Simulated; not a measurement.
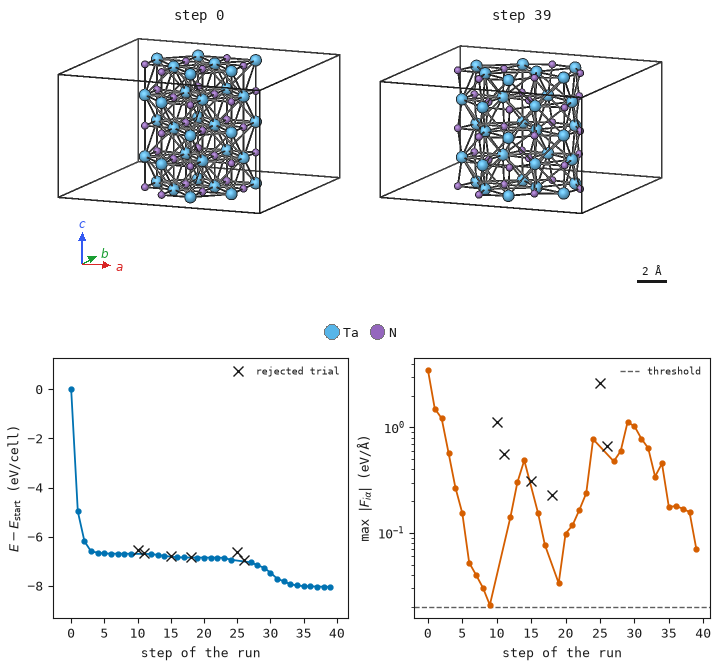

First and last geometry of a relaxation of a wire of composition TaN, with the history of the run. The picture is a ball-and-stick view of the 2 repeat of the cell, with the vacuum cut short, seen slightly off an axis.

Case: wire along [0 0 1], 26 atoms a period.

Level of theory: DFT PBEsol, scalar-relativistic, plane waves, PAW. Set-up: plane-wave cutoff 420 eV; k-point mesh 1 × 1 × 12; occupations gaussian; smearing width 0.05 eV; no spin polarisation; cell relaxed at fixed a, b, alpha, beta, gamma; force threshold 0.02 eV/Å; at most 45 steps.

Did the run converge, and what did it change?

The run was cut off at its time limit before the relaxation converged, so the last structure is only a point on the way. The atom that moves furthest relative to the centre of the atoms is an N atom (1.03 Å). Largest moves by element: N 1.03 Å, Ta 0.83 Å. Along the periodic axis the drawn cell goes c 8.751 → 8.242 Å (−5.8 %). Among the contacts that change: N–Ta 2.188 → 3.832 Å, N–Ta 2.188 → 3.570 Å, Ta–Ta 3.094 → 4.284 Å, Ta–Ta 3.094 → 4.075 Å. Near contacts open, among them: N–Ta (2.19 → 2.95 Å), N–Ta (2.19 → 3.05 Å), N–Ta (2.19 → 3.10 Å), N–Ta (2.19 → 3.57 Å). Among the angles between lasting bonds that change: Ta–N–Ta 90.0° → 157.4°, Ta–N–Ta 180.0° → 118.1°, Ta–N–Ta 180.0° → 132.5°. After 33 accepted moves (39 points after the start) the energy has fallen by 8.039 eV per cell of the calculation. The largest force component goes from 3.5 to 0.07 eV/Å. The line search rejected the trial steps at points 10, 11, 15, 18, 25, 26 of the run, counted from 0. The run took 39 min on 4 threads of Intel(R) Xeon(R) Platinum 8259CL CPU @ 2.50GHz (Skylake/Cascade Lake), with other jobs on the host, peak memory 3.4 GiB.
